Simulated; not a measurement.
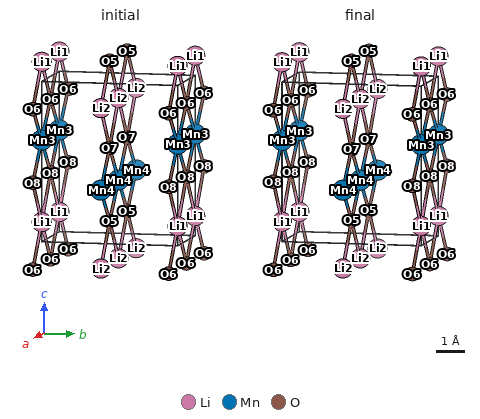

The structure of a crystal of LiMnO2 (set up in Pmmn) before (left) and after (right) a relaxation, at one scale.

Style: ball-and-stick. Shown: the cell of the calculation, slightly off an axis.

Case: volume × 1.10, shape and atoms relaxed.

Level of theory: DFT PBE, scalar-relativistic, plane waves, PAW. Set-up: plane-wave cutoff 420 eV; k-point mesh 12 × 8 × 6; occupations gaussian; smearing width 0.01 eV; collinear spin; cell relaxed at fixed volume; force threshold 0.01 eV/Å; at most 30 steps.

Question: What changed between the two?

Answer: The run was cut off at its time limit before it had confirmed the relaxation, so the last structure need not be the relaxed one. Over 2 geometry steps the energy falls by 9.8 meV per atom. The largest force component goes from 0.64 to 0.19 eV/Å. The pressure goes from −10.12 to −5.07 GPa. The largest moves relative to the cell, 0.037 Å, are those of O7 and O8. O7 goes along −c. Largest moves by element: O 0.037 Å, Li 0.009 Å, Mn 0.001 Å. The drawn cell changes at constant volume: a 2.874 → 2.822 Å (−1.8 %), b 5.052 → 5.171 Å (+2.3 %), c 5.863 → 5.834 Å (−0.5 %). Among the contacts that change: Mn3–O8 1.985 → 1.935 Å, Mn3–O6 1.950 → 1.910 Å. Bond angles that change, for instance: Li2–O5–Li2 85.8° → 83.8°, O6–Li1–O6 85.8° → 83.8°. The space group stays Pmmn (No. 59). Cost: 2.8 min on 2 threads of Arm Neoverse V1, on a shared host, peak memory 0.9 GiB.
